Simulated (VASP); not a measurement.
Input of the run:

INCAR:
```
SYSTEM = SnS2
PREC = Accurate
ENCUT = 520
EDIFF = 1E-7
ISMEAR = 0
SIGMA = 0.02
LREAL = .False.
LASPH = .True.
NELM = 80
ALGO = Normal
ISIF = 2
LWAVE = .False.
LCHARG = .False.
GGA = PE
```

KPOINTS:
```
Automatic mesh
0
Gamma
  9 9 6
  0 0 0
```

POSCAR:
```
SnS2
1.0
    3.6700000000      0.0000000000      0.0000000000
   -1.8350000000      3.1783132300      0.0000000000
    0.0000000000      0.0000000000      5.8900000000
Sn S
1 2
Direct
    0.0000000000      0.0000000000      0.0000000000
    0.3333333300      0.6666666700      0.2500000000
    0.6666666700      0.3333333300      0.7500000000
```

KPOINTS_OPT:
```
path GMKGALHA,LM,KH
10
line-mode
reciprocal
 0.0000000000  0.0000000000  0.0000000000  G
 0.5000000000  0.0000000000  0.0000000000  M

 0.5000000000  0.0000000000  0.0000000000  M
 0.3333333333  0.3333333333  0.0000000000  K

 0.3333333333  0.3333333333  0.0000000000  K
 0.0000000000  0.0000000000  0.0000000000  G

 0.0000000000  0.0000000000  0.0000000000  G
 0.0000000000  0.0000000000  0.5000000000  A

 0.0000000000  0.0000000000  0.5000000000  A
 0.5000000000  0.0000000000  0.5000000000  L

 0.5000000000  0.0000000000  0.5000000000  L
 0.3333333333  0.3333333333  0.5000000000  H

 0.3333333333  0.3333333333  0.5000000000  H
 0.0000000000  0.0000000000  0.5000000000  A

 0.5000000000  0.0000000000  0.5000000000  L
 0.5000000000  0.0000000000  0.0000000000  M

 0.3333333333  0.3333333333  0.0000000000  K
 0.3333333333  0.3333333333  0.5000000000  H
```

System: CdI2-type SnS₂, space group P-3m1, 3 atoms in the cell.

Method: PBE, VASP PAW PBE potentials, release 64 (Sn_d, S), no spin polarisation, no spin-orbit coupling, 9×9×6 k mesh, 520 eV cutoff (VASP 6.6.1).

What will the band structure and density of states look like? The path is Γ–M–K–Γ–A–L–H–A|L–M|K–H.

The material is gapped. The gap along this path is 1.37 eV and indirect, from the valence-band top between K and Γ to the conduction-band bottom between L and M; the smallest direct gap is 1.83 eV, at Γ. At L the lowest conduction band lies only 0.07 eV higher. At Γ the top valence band lies only 0.01 eV lower. The top valence band spans 1.4 eV and the lowest conduction band 1.6 eV. The direct gaps are 1.98 eV at M, 3.37 eV at K and 3.32 eV at H. Within the window shown, the tallest peak of the filled states lies 0.6 eV under the valence-band top, at about 3.9 states per eV and cell.

Spin-orbit coupling is left out, which matters for Sn. LDA, GGA and most meta-GGA functionals understate gaps. The cell was derived from a database entry in an earlier step, so it needn't be the measured one.

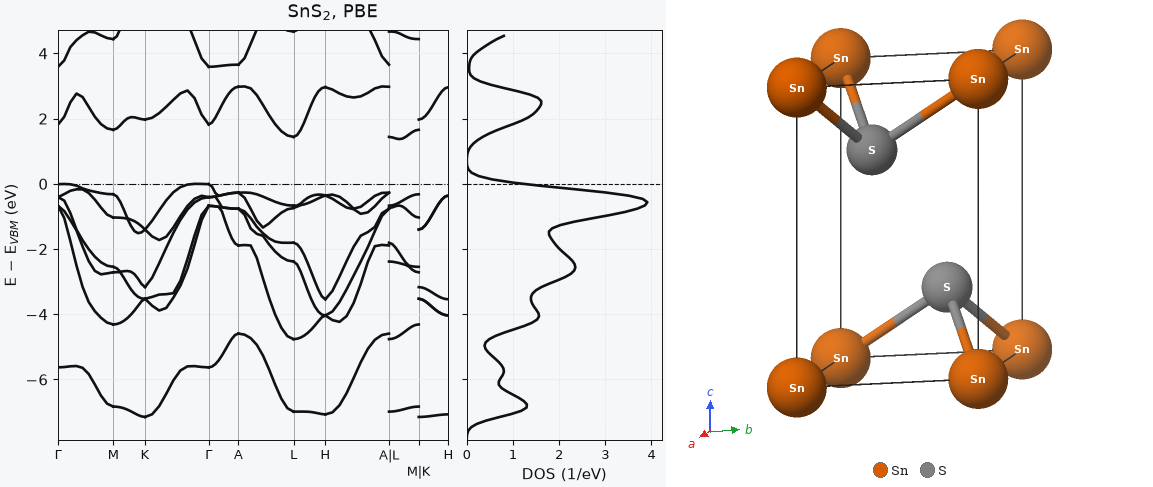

Band structure and density of states, beside the structure. Energies are counted from the top of the valence band. The DOS curve is built from the levels of the k mesh with Gaussians 0.55 eV wide, which also blur the band edges; ripples of that width can come from the mesh.

Time and hardware: the PBE band structure behind this (3 atoms in its input) took 84 s (wall time) on one MPI rank of Intel Xeon Platinum 8375C (Ice Lake). Launch command: `mpirun -np 1 vasp_std > vasp.out`. The host was shared, so the time is rough.
